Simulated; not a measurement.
# Ta: geometry relaxation (part 3 of 3)

Continued. System: Ta (slab, 16 atoms in the cell). Method: DFT PBE, scalar-relativistic, plane waves, PAW, no spin polarisation; cutoff 420 eV, 3×3×1 k-mesh, Gaussian smearing of 0.1 eV. The structure derives from an entry of the Crystallography Open Database. The input holds or restrains some coordinates. It belongs to a series of runs on one base structure; here: clean slab, lower planes held.

Geometry of the input (Å; fractional positions):
```
5.9723  0.0000  0.0000
0.0000  5.9723  0.0000
0.0000  0.0000  22.3345
Ta 0.2500  0.2500  0.3582
Ta 0.2500  0.7500  0.3582
Ta 0.7500  0.2500  0.3582
Ta 0.7500  0.7500  0.3582
Ta 0.5000  0.5000  0.4527
Ta 0.5000  0.0000  0.4527
Ta 0.0000  0.5000  0.4527
Ta 0.0000  0.0000  0.4527
Ta 0.7500  0.7500  0.5473
Ta 0.7500  0.2500  0.5473
Ta 0.2500  0.7500  0.5473
Ta 0.2500  0.2500  0.5473
Ta 0.0000  0.0000  0.6418
Ta 0.0000  0.5000  0.6418
Ta 0.5000  0.0000  0.6418
Ta 0.5000  0.5000  0.6418
```

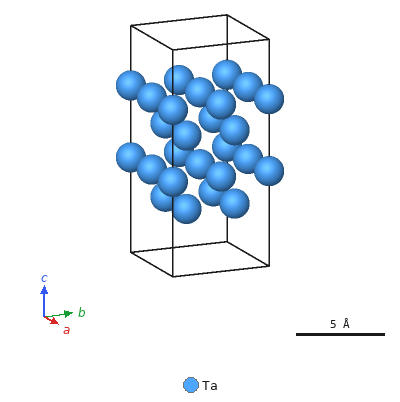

*The geometry at step 3 of the log (spheres-only view of the cell of the calculation, with the vacuum cut short, seen slightly off an axis).*

Output, continued
```
  k-point 1: bands = ["-63.8589", "-63.8570", "-63.8432", "-63.8405", "-63.8283", "-63.8251", "-63.8142", "-63.8109", "-63.5793", "-63.5634", "-63.5481", "-63.5339", "-63.5112", "-63.5017", "-63.4899", "-63.4756", "-30.6654", "-30.6238", "-30.6227", "-30.5911", "-30.5786", "-30.5705", "-30.5687", "-30.5586", "-30.5448", "-30.5296", "-30.5221", "-30.5082", "-30.5043", "-30.4928", "-30.3565", "-30.3473", "-30.2970", "-30.2381", "-30.2164", "-30.2070", "-30.2057", "-30.1876", "-30.1705", "-30.1055", "-30.0991", "-30.0967", "-30.0860", "-30.0567", "-30.0463", "-30.0419", "-30.0417", "-30.0196", "-30.0185", "-29.9520", "-29.9448", "-29.9133", "-29.9078", "-29.8861", "-29.8710", "-29.8707", "-29.8300", "-29.8077", "-29.8005", "-29.7930", "-29.7764", "-29.7632", "-29.7014", "-29.6887", "-2.7365", "-1.4983", "-1.1535", "-0.4564", "0.0118", "0.4202", "0.4274", "0.4722", "0.5104", "0.6005", "0.6079", "1.1428", "1.1586", "1.2447", "1.3257", "1.3266", "1.4933", "1.7241", "1.7295", "2.0369", "2.1401", "2.2383", "2.3799", "2.3980", "2.4496", "3.0802", "3.1105", "3.1423", "3.1694", "3.3893", "3.3936", "3.4589", "3.4922", "3.5326", "3.6842", "3.7911", "3.8879", "4.0050", "4.0593", "4.1988", "4.3914", "4.5509", "4.5659", "4.6137", "4.6438", "4.9520", "4.9640", "5.0216", "5.0316", "5.0477", "5.1092", "5.3191", "5.4814", "5.5080", "5.5504", "5.6798", "5.7013", "5.7685", "5.7691", "5.8921", "6.1970"]
  k-point 2: bands = ["-63.8513", "-63.8491", "-63.8360", "-63.8360", "-63.8331", "-63.8331", "-63.8215", "-63.8183", "-63.5716", "-63.5560", "-63.5560", "-63.5413", "-63.5058", "-63.4952", "-63.4952", "-63.4821", "-30.5584", "-30.5584", "-30.5396", "-30.5363", "-30.5286", "-30.5286", "-30.5051", "-30.5025", "-30.4880", "-30.4874", "-30.4874", "-30.4677", "-30.4677", "-30.4503", "-30.3956", "-30.3727", "-30.2965", "-30.2407", "-30.2238", "-30.2165", "-30.2165", "-30.2035", "-30.2018", "-30.1833", "-30.1833", "-30.1714", "-30.1714", "-30.1529", "-30.0592", "-30.0592", "-30.0462", "-30.0166", "-29.9863", "-29.9277", "-29.9188", "-29.9118", "-29.9022", "-29.9022", "-29.8808", "-29.8808", "-29.8701", "-29.8181", "-29.8181", "-29.8070", "-29.8070", "-29.7924", "-29.7881", "-29.7620", "-2.0876", "-0.8821", "-0.5989", "-0.5989", "0.1982", "0.1982", "0.2313", "0.6621", "1.0439", "1.1375", "1.1375", "1.1669", "1.3120", "1.6895", "1.8212", "1.9015", "1.9047", "1.9047", "2.0784", "2.0784", "2.1561", "2.2933", "2.4257", "2.5890", "2.8718", "2.8718", "2.8843", "2.8843", "2.9422", "2.9422", "3.1409", "3.1527", "3.2563", "3.5093", "3.5093", "3.5688", "3.7785", "3.7785", "3.9296", "4.1711", "4.3345", "4.3834", "4.5860", "4.5860", "4.5963", "4.5963", "4.6649", "4.7201", "4.7201", "4.7284", "4.7522", "4.7522", "5.3229", "5.5377", "5.5377", "5.5436", "5.6237", "5.6692", "5.7001", "5.7857", "5.9109"]
--- Relaxed structure (5 steps of the walk, 4 accepted, 0 SCFs on fresh bases) ---
  F+E_penalty+E_count = -158901.66937228 eV   max|allowed force component| = 3.236e-3 eV/Å
  atoms:
    - { symbol: Ta, position: [0.25, 0.25, 0.3581897802999999] }
    - { symbol: Ta, position: [0.25, 0.7500000000000001, 0.3581897802999999] }
    - { symbol: Ta, position: [0.7500000000000001, 0.25, 0.3581897802999999] }
    - { symbol: Ta, position: [0.7500000000000001, 0.7500000000000001, 0.3581897802999999] }
    - { symbol: Ta, position: [0.5, 0.5, 0.4527299267999999] }
    - { symbol: Ta, position: [0.5, 0.0, 0.4527299267999999] }
    - { symbol: Ta, position: [0.0, 0.5, 0.4527299267999999] }
    - { symbol: Ta, position: [0.0, 0.0, 0.4527299267999999] }
    - { symbol: Ta, position: [0.7500000000000001, 0.7500000000000001, 0.5526158704951625] }
    - { symbol: Ta, position: [0.7500000000000001, 0.25, 0.5526158704951625] }
    - { symbol: Ta, position: [0.25, 0.7500000000000001, 0.5526158704951625] }
    - { symbol: Ta, position: [0.25, 0.25, 0.5526158704951625] }
    - { symbol: Ta, position: [-1.0480591307723883e-34, 3.224797325453502e-35, 0.6429257184716641] }
    - { symbol: Ta, position: [-1.1689890304768946e-34, 0.5, 0.6429257184716641] }
    - { symbol: Ta, position: [0.5, -1.612398662726751e-35, 0.6429257184716641] }
    - { symbol: Ta, position: [0.5, 0.5, 0.6429257184716641] }
```

Trajectory as extended XYZ (Å, eV, eV/Å), 5 frames, from step=1 to step=5
```
16
Lattice="5.9723 0.0000 0.0000 0.0000 5.9723 0.0000 0.0000 0.0000 22.3345" Properties=species:S:1:pos:R:3:forces:R:3 step=1 energy=-158901.40973
Ta    1.4931    1.4931    8.0000    0.0000   0.0000   0.6206
Ta    1.4931    4.4792    8.0000    0.0000   0.0000   0.6206
Ta    4.4792    1.4931    8.0000    0.0000   0.0000   0.6206
Ta    4.4792    4.4792    8.0000    0.0000   0.0000   0.6206
Ta    2.9861    2.9861   10.1115    0.0000   0.0000  -1.1468
Ta    2.9861    0.0000   10.1115    0.0000   0.0000  -1.1468
Ta    0.0000    2.9861   10.1115    0.0000   0.0000  -1.1468
Ta    0.0000    0.0000   10.1115    0.0000   0.0000  -1.1468
Ta    4.4792    4.4792   12.2230    0.0000   0.0000   1.1468
Ta    4.4792    1.4931   12.2230    0.0000   0.0000   1.1468
Ta    1.4931    4.4792   12.2230    0.0000   0.0000   1.1468
Ta    1.4931    1.4931   12.2230    0.0000   0.0000   1.1468
Ta    0.0000    0.0000   14.3345    0.0000   0.0000  -0.6206
Ta    0.0000    2.9861   14.3345    0.0000   0.0000  -0.6206
Ta    2.9861    0.0000   14.3345    0.0000   0.0000  -0.6206
Ta    2.9861    2.9861   14.3345    0.0000   0.0000  -0.6206
16
Lattice="5.9723 0.0000 0.0000 0.0000 5.9723 0.0000 0.0000 0.0000 22.3345" Properties=species:S:1:pos:R:3:forces:R:3 step=2 energy=-158901.14295 accepted=F
Ta    1.4931    1.4931    8.0000    0.0000   0.0000   0.7086
Ta    1.4931    4.4792    8.0000    0.0000   0.0000   0.7086
Ta    4.4792    1.4931    8.0000    0.0000   0.0000   0.7086
Ta    4.4792    4.4792    8.0000    0.0000   0.0000   0.7086
Ta    2.9861    2.9861   10.1115    0.0000   0.0000  -0.2727
Ta    2.9861    0.0000   10.1115    0.0000   0.0000  -0.2727
Ta    0.0000    2.9861   10.1115    0.0000   0.0000  -0.2727
Ta    0.0000    0.0000   10.1115    0.0000   0.0000  -0.2727
Ta    4.4792    4.4792   12.4178    0.0000   0.0000  -1.9057
Ta    4.4792    1.4931   12.4178    0.0000   0.0000  -1.9057
Ta    1.4931    4.4792   12.4178    0.0000   0.0000  -1.9057
Ta    1.4931    1.4931   12.4178    0.0000   0.0000  -1.9057
Ta    0.0000    0.0000   14.2775    0.0000   0.0000   1.4687
Ta    0.0000    2.9861   14.2775    0.0000   0.0000   1.4687
Ta    2.9861    0.0000   14.2775    0.0000   0.0000   1.4687
Ta    2.9861    2.9861   14.2775    0.0000   0.0000   1.4687
16
Lattice="5.9723 0.0000 0.0000 0.0000 5.9723 0.0000 0.0000 0.0000 22.3345" Properties=species:S:1:pos:R:3:forces:R:3 step=3 energy=-158901.66175
Ta    1.4931    1.4931    8.0000    0.0000   0.0000   0.6810
Ta    1.4931    4.4792    8.0000    0.0000   0.0000   0.6810
Ta    4.4792    1.4931    8.0000    0.0000   0.0000   0.6810
Ta    4.4792    4.4792    8.0000    0.0000   0.0000   0.6810
Ta    2.9861    2.9861   10.1115    0.0000   0.0000  -0.7961
Ta    2.9861    0.0000   10.1115    0.0000   0.0000  -0.7961
Ta    0.0000    2.9861   10.1115    0.0000   0.0000  -0.7961
Ta    0.0000    0.0000   10.1115    0.0000   0.0000  -0.7961
Ta    4.4792    4.4792   12.3171    0.0000   0.0000   0.2091
Ta    4.4792    1.4931   12.3171    0.0000   0.0000   0.2091
Ta    1.4931    4.4792   12.3171    0.0000   0.0000   0.2091
Ta    1.4931    1.4931   12.3171    0.0000   0.0000   0.2091
Ta    0.0000    0.0000   14.3447    0.0000   0.0000  -0.0940
Ta    0.0000    2.9861   14.3447    0.0000   0.0000  -0.0940
Ta    2.9861    0.0000   14.3447    0.0000   0.0000  -0.0940
Ta    2.9861    2.9861   14.3447    0.0000   0.0000  -0.0940
16
Lattice="5.9723 0.0000 0.0000 0.0000 5.9723 0.0000 0.0000 0.0000 22.3345" Properties=species:S:1:pos:R:3:forces:R:3 step=4 energy=-158901.66833
Ta    1.4931    1.4931    8.0000    0.0000   0.0000   0.6870
Ta    1.4931    4.4792    8.0000    0.0000   0.0000   0.6870
Ta    4.4792    1.4931    8.0000    0.0000   0.0000   0.6870
Ta    4.4792    4.4792    8.0000    0.0000   0.0000   0.6870
Ta    2.9861    2.9861   10.1115    0.0000   0.0000  -0.6381
Ta    2.9861    0.0000   10.1115    0.0000   0.0000  -0.6381
Ta    0.0000    2.9861   10.1115    0.0000   0.0000  -0.6381
Ta    0.0000    0.0000   10.1115    0.0000   0.0000  -0.6381
Ta    4.4792    4.4792   12.3514    0.0000   0.0000  -0.0355
Ta    4.4792    1.4931   12.3514    0.0000   0.0000  -0.0355
Ta    1.4931    4.4792   12.3514    0.0000   0.0000  -0.0355
Ta    1.4931    1.4931   12.3514    0.0000   0.0000  -0.0355
Ta    0.0000    0.0000   14.3700    0.0000   0.0000  -0.0133
Ta    0.0000    2.9861   14.3700    0.0000   0.0000  -0.0133
Ta    2.9861    0.0000   14.3700    0.0000   0.0000  -0.0133
Ta    2.9861    2.9861   14.3700    0.0000   0.0000  -0.0133
16
Lattice="5.9723 0.0000 0.0000 0.0000 5.9723 0.0000 0.0000 0.0000 22.3345" Properties=species:S:1:pos:R:3:forces:R:3 step=5 energy=-158901.66937
Ta    1.4931    1.4931    8.0000    0.0000   0.0000   0.6865
Ta    1.4931    4.4792    8.0000    0.0000   0.0000   0.6865
Ta    4.4792    1.4931    8.0000    0.0000   0.0000   0.6865
Ta    4.4792    4.4792    8.0000    0.0000   0.0000   0.6865
Ta    2.9861    2.9861   10.1115    0.0000   0.0000  -0.6805
Ta    2.9861    0.0000   10.1115    0.0000   0.0000  -0.6805
Ta    0.0000    2.9861   10.1115    0.0000   0.0000  -0.6805
Ta    0.0000    0.0000   10.1115    0.0000   0.0000  -0.6805
Ta    4.4792    4.4792   12.3424    0.0000   0.0000  -0.0032
Ta    4.4792    1.4931   12.3424    0.0000   0.0000  -0.0032
Ta    1.4931    4.4792   12.3424    0.0000   0.0000  -0.0032
Ta    1.4931    1.4931   12.3424    0.0000   0.0000  -0.0032
Ta    0.0000    0.0000   14.3594    0.0000   0.0000  -0.0028
Ta    0.0000    2.9861   14.3594    0.0000   0.0000  -0.0028
Ta    2.9861    0.0000   14.3594    0.0000   0.0000  -0.0028
Ta    2.9861    2.9861   14.3594    0.0000   0.0000  -0.0028
```

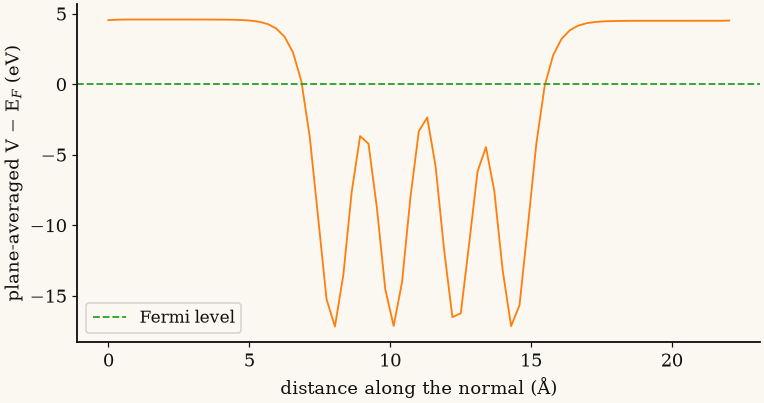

*Plane average of the electrostatic potential energy of an electron across the cell, from the Fermi level.*

The vacuum level lies 4.49 eV above the Fermi level on the upper side and 4.58 eV on the lower.

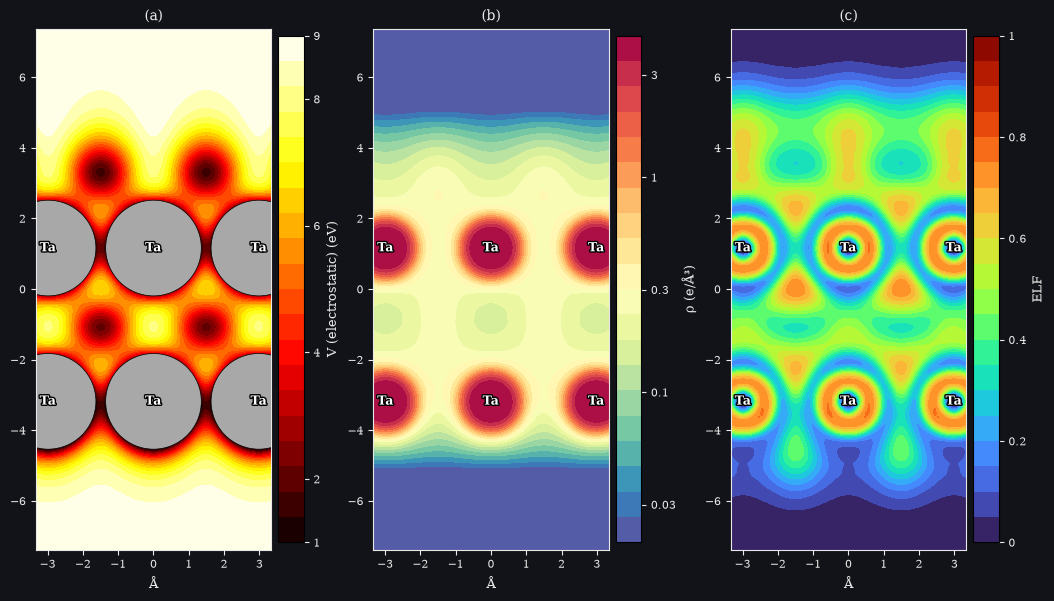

*(a) electrostatic potential energy of an electron; (b) valence charge density (pseudo); (c) electron localisation function on the (100) plane of the calculation cell, a cut from vacuum to vacuum. Grey discs, where drawn, cover atomic cores.*

The density dies away to nearly zero in the vacuum. The strong features right at Ta lie inside the PAW spheres (semicore, d or f shells) and say nothing about bonding. In a PAW calculation such maps are meaningful between the atoms, not at the nuclei.

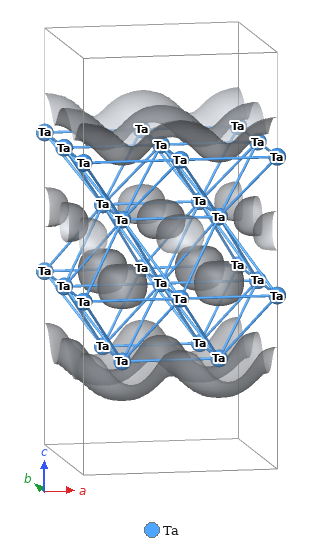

*Isosurface of the valence electron density at 0.2 e/Å³ (grey), seen slightly off an axis. Sticks mark near contacts.*

At this value the density is joined into sheets; it holds about 95 % of the electrons treated as valence (semicore included). On the grid the lowest density along these lines, outside the cores, is 0.29 e/Å³ (Ta–Ta, 2.92 Å), 0.27 e/Å³ (Ta–Ta, 2.99 Å) and 0.24 e/Å³ (Ta–Ta, 3.07 Å).

Cost: a run of the PBE relaxation behind this (16 atoms in its input) took 22 s of wall time on 4 threads of Intel Xeon 6975P-C (Granite Rapids), with a peak memory of 1.5 GiB. The command was `dft run input.yaml --threads 4 --pin off --max-ram 10240MiB --backend cpu --events-out ev --progress --plain --runs-dir out`. The host was shared, and the program was a development build.
